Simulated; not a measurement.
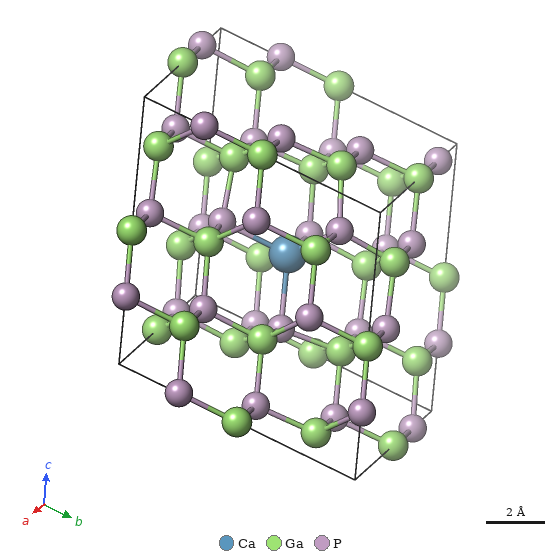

The image is a ball-and-stick drawing of a crystal, viewed slightly off an axis. The frame is the supercell; atoms at its boundary are shown with their periodic copies. The host is GaP, in a cell of 32 sites, and the cell carries a charge of -1.

**What imperfection does the supercell contain?**

Calcium on a gallium site (a substitutional impurity). It is bonded to four P in a tetrahedral arrangement at about 2.6 Å.

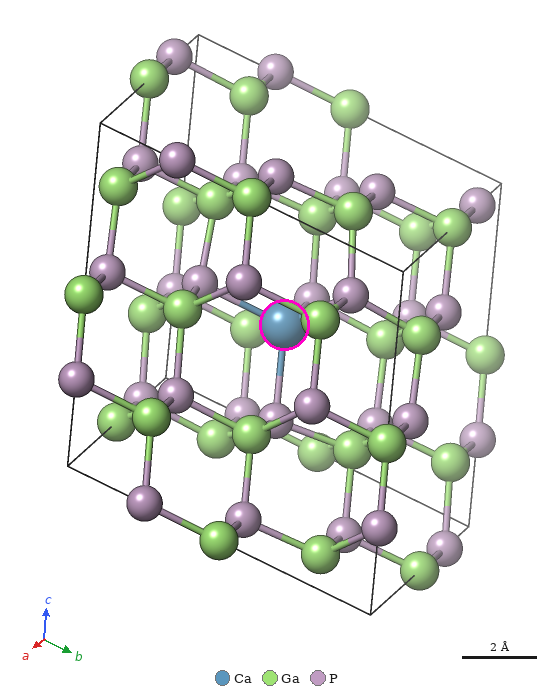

The same cell with a ring at the defect's site.

The atoms were relaxed in the host's cell with DFT PBEsol, scalar-relativistic, plane waves, PAW.

Cost: the PBEsol relaxation behind this (32 atoms in its input) needed 21 s on 8 threads of Arm Neoverse V2, with a peak memory of 1.5 GiB. The machine was shared with other jobs. The program was a development build.
